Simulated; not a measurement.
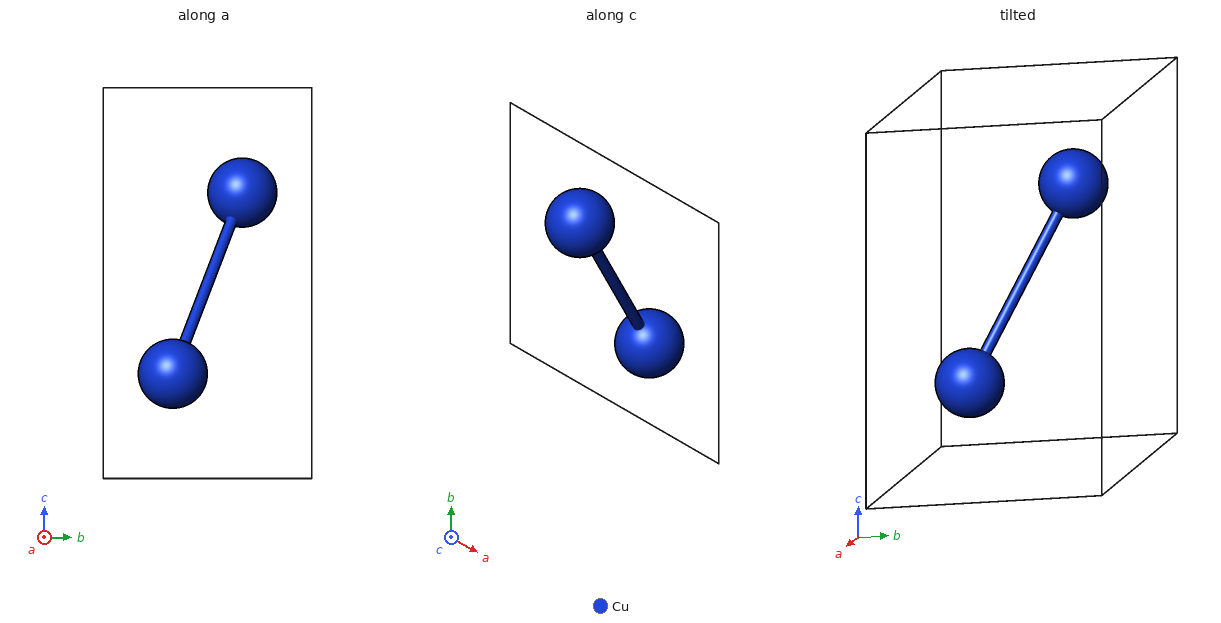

We look at a ball-and-stick model of the crystal along the a axis, along the c axis and slightly off an axis. One conventional unit cell is outlined, and atoms on its boundary appear in each equivalent place.

The cell is given by a = 2.53 Å, b = 2.53 Å, c = 4.11 Å, α = 90.00°, β = 90.00°, γ = 120.00°.

Question: How many atoms count towards one cell?

Answer: 2 (copper), counting shared atoms by their share.

Question: Give the space group.

Answer: P-3m1 (No. 164), with Cu on 2d.

The structure comes from a structure listed in the Materials Project. The cell was then strained or its atoms displaced on purpose. An electronic-structure calculation with the program was run on it.

At this level of theory the cell isn't at rest (force components up to 1.2 eV/Å), so its distances can differ from those at equilibrium, the more so the softer the solid.

Run time: the PBEsol single point behind this (2 atoms in its input) took 10 s on one thread of Intel Xeon Platinum 8375C (Ice Lake), with a peak memory of 0.56 GiB. The host was shared with other jobs. The program was a development build.
